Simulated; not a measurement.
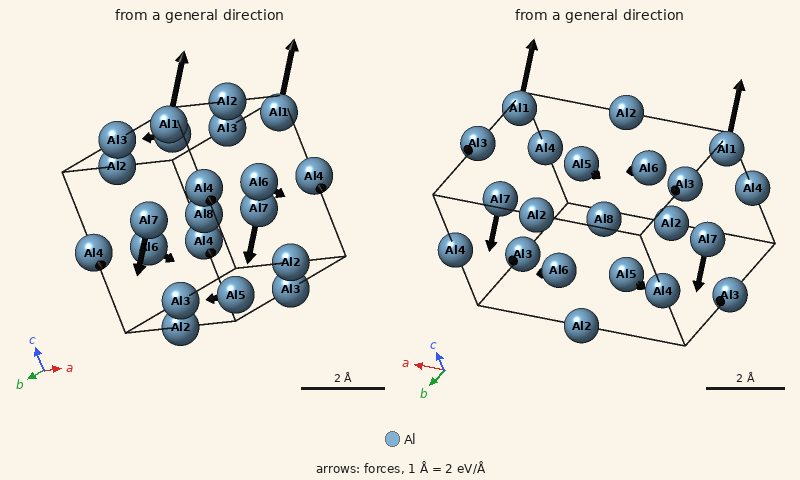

Spheres-only representation of a periodic structure, projected from two general directions. Atoms at the boundary of the simulation cell (the box) are drawn once for each face, edge or corner they touch. The arrows are the computed forces on the atoms.

System: Al. Run with DFT PBE+D3(BJ), scalar-relativistic, plane waves, PAW and these settings: 420 eV cutoff, a 14×14×14 grid in reciprocal space, Gaussian smearing of 0.15 eV, no spin polarisation.

> Has this structure been optimised to equilibrium?

No. The atoms still feel forces of up to about 2.8 eV/Å, far above a usual threshold of 0.01 to 0.03 eV/Å.

> Where does the largest force act?

Al1, about 2.8 eV/Å.

Provenance: a structure as deposited in the Crystallography Open Database. The cell was then strained or its atoms displaced on purpose. It was run through an electronic-structure code as a DFT input.

Time and hardware: the PBE+D3(BJ) single point behind this (8 atoms in its input) took 81 s on 2 threads of Intel Xeon at 2.7 GHz, with a peak memory of 1.1 GiB. The host was shared with other jobs. The program was a development build.
